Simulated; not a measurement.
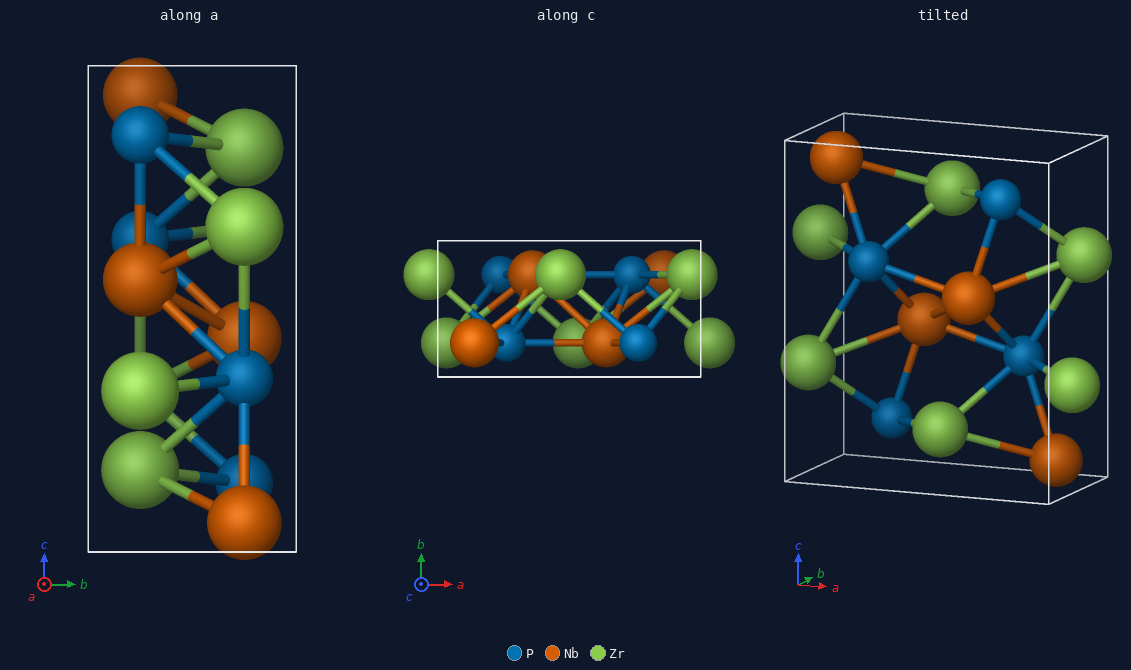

Structure drawing (ball-and-stick), viewed along the a axis, along the c axis and slightly off an axis. The conventional unit cell is drawn as a box.

Sticks mark Nb–Nb up to 3.02 Å, Nb–P up to 3.24 Å, Nb–Zr up to 3.12 Å, P–Zr up to 3.45 Å (cut-off distances).

> Work out the formula from the picture.

ZrNbP. The cell holds 4 Zr, 4 Nb, 4 P, counting shared atoms by their share.

> Give the crystal system and centring.

Primitive orthorhombic.

> Name the space group.

Pnma (No. 62), with P on 4c, Nb on 4c and Zr on 4c.

Shown is a structure as deposited in the Crystallography Open Database, scaled to 103.0 % of the listed volume, as it stood before any relaxation. It went into a calculation with the program.

At this level of theory the cell isn't at rest (stretched, at -9 GPa), so its distances can differ from those at equilibrium, the more so the softer the solid.

Timing: the run behind this (12 atoms in its input) took 4 min (wall time) on one thread (processor not recorded). The program was a development build.
